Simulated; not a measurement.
SiO2

Input

```
crystal:
  lattice:
    - [-4.5798011975, 4.5798011975, 4.1155784219]
    - [4.5798011975, -4.5798011975, 4.1155784219]
    - [4.5798011975, 4.5798011975, -4.1155784219]
  atoms:
    - { symbol: Si, position: [0.75543276, 0.11319685, 0.23211066] }
    - { symbol: Si, position: [0.88108619, 0.52332209, 0.76788934] }
    - { symbol: Si, position: [0.11319685, 0.75543276, 0.23211066] }
    - { symbol: Si, position: [0.47667791, 0.24456724, 0.35776409] }
    - { symbol: Si, position: [0.88680315, 0.11891381, 0.64223591] }
    - { symbol: Si, position: [0.52332209, 0.88108619, 0.76788934] }
    - { symbol: Si, position: [0.24456724, 0.47667791, 0.35776409] }
    - { symbol: Si, position: [0.11891381, 0.88680315, 0.64223591] }
    - { symbol: O, position: [0.28333307, 0.0, 0.28333307] }
    - { symbol: O, position: [0.9167487, 0.62593563, 0.0] }
    - { symbol: O, position: [0.63068491, 0.2378251, 0.25333888] }
    - { symbol: O, position: [0.71666693, 0.0, 0.71666693] }
    - { symbol: O, position: [0.62593563, 0.9167487, 0.0] }
    - { symbol: O, position: [0.62265398, 0.36931509, 0.6071402] }
    - { symbol: O, position: [0.36931509, 0.62265398, 0.6071402] }
    - { symbol: O, position: [0.08325129, 0.08325129, 0.70918692] }
    - { symbol: O, position: [0.98448622, 0.37734602, 0.74666112] }
    - { symbol: O, position: [0.0, 0.71666693, 0.71666693] }
    - { symbol: O, position: [0.2378251, 0.63068491, 0.25333888] }
    - { symbol: O, position: [0.01551378, 0.7621749, 0.3928598] }
    - { symbol: O, position: [0.0, 0.28333307, 0.28333307] }
    - { symbol: O, position: [0.7621749, 0.01551378, 0.3928598] }
    - { symbol: O, position: [0.37406437, 0.37406437, 0.29081307] }
    - { symbol: O, position: [0.37734602, 0.98448622, 0.74666112] }
basis:
  ecutwfc: 420
kpoints:
  mp_grid: { grid: [4, 4, 4] }
hamiltonian:
  xc: pbe
scf:
  occupations: { method: gaussian, width: 0.02 }
output:
  forces: true
  stress: true
  eigenvalues: true
  write_density: true
  write_potential: true
  elf: true
  volumetric_format: npy
relax:
  adjacent_minimum: "off"
  f_tol: 0.005
  max_steps: 80
  cell: { stress_tol: 0.05 }
```

Run with:

```sh
dft run input.yaml --threads 4 --pin off --max-ram 9216MiB --backend cpu --events-out ev --progress --plain --runs-dir out
```

Below, planes, directions and counts refer to the conventional cell (a = 9.24 Å, b = 9.24 Å, c = 8.33 Å, α = 90.00°, β = 90.00°, γ = 90.00°).

The fields are those of the run's last geometry, not of the input's.

Space group I-42m; a cell that goes back to a database of computed crystals (as listed there, or changed since), not necessarily the ambient phase.

Computed with DFT PBE, scalar-relativistic, plane waves, PAW.

Core electrons are frozen (PAW), and the valence fields are smoothed inside the atomic spheres.

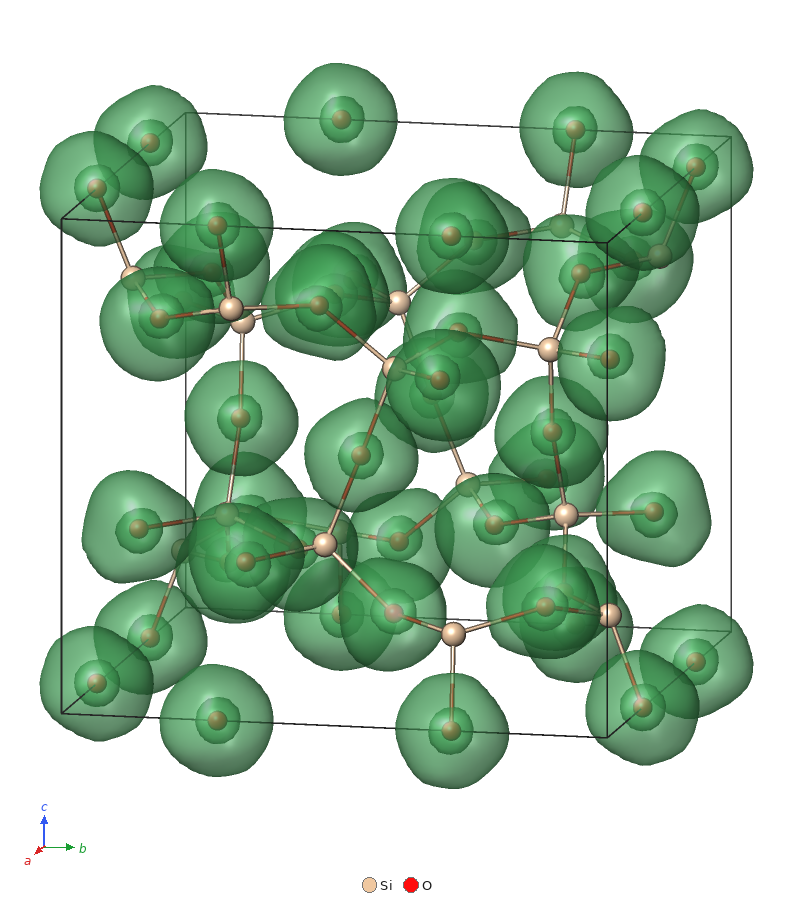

Figure 1. Isosurface of the ELF at 0.7 (green), seen slightly off an axis. Only the valence region is drawn (cores and ρ < 0.01 e/Å³ removed). Sticks mark near contacts.

Describe the localisation domains.

Answer. The surface consists of 32 regions on O in which the atom's valence shell and bonds are merged, counted in one cell of 48 atoms. Regions shared between cells count once. Profiles from the grid: Si–O (1.62 Å): the ELF peaks at about 0.85 between the atoms, as expected for a polar covalent bond.

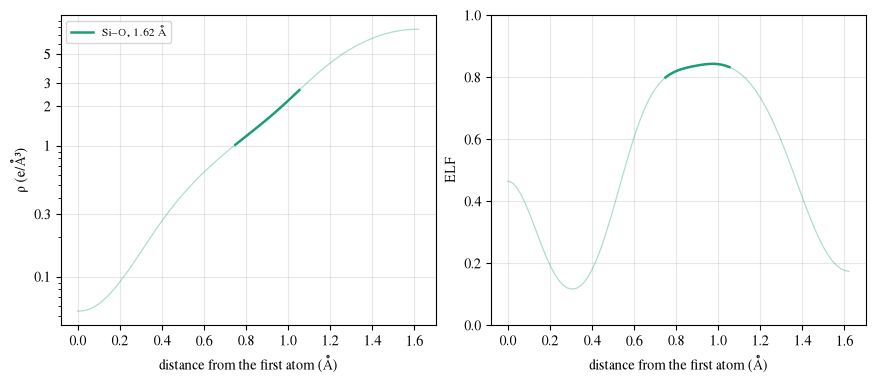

Figure 2. Valence charge density (pseudo) and ELF along straight lines between neighbouring atoms. Thin, pale parts lie inside the atomic spheres.

What kind of bonding do the profiles show?

Answer. Si–O (1.62 Å): ρ at the midpoint is about 1.2 e/Å³; the ELF peaks at about 0.85 between the atoms, as expected for a polar covalent bond.

Does the calculation make it a metal, or give it a gap?

Answer. It is gapped, with a Kohn–Sham gap of 5.6 eV on the k-point mesh, an upper bound to the gap of this method.

Run time: the PBE cell relaxation behind this (24 atoms in its input) needed 89 s of wall time on 4 threads of Intel Xeon at 2.6 GHz (Ice Lake), with a peak memory of 1.1 GiB. The host was shared with other jobs. The program was a development build.
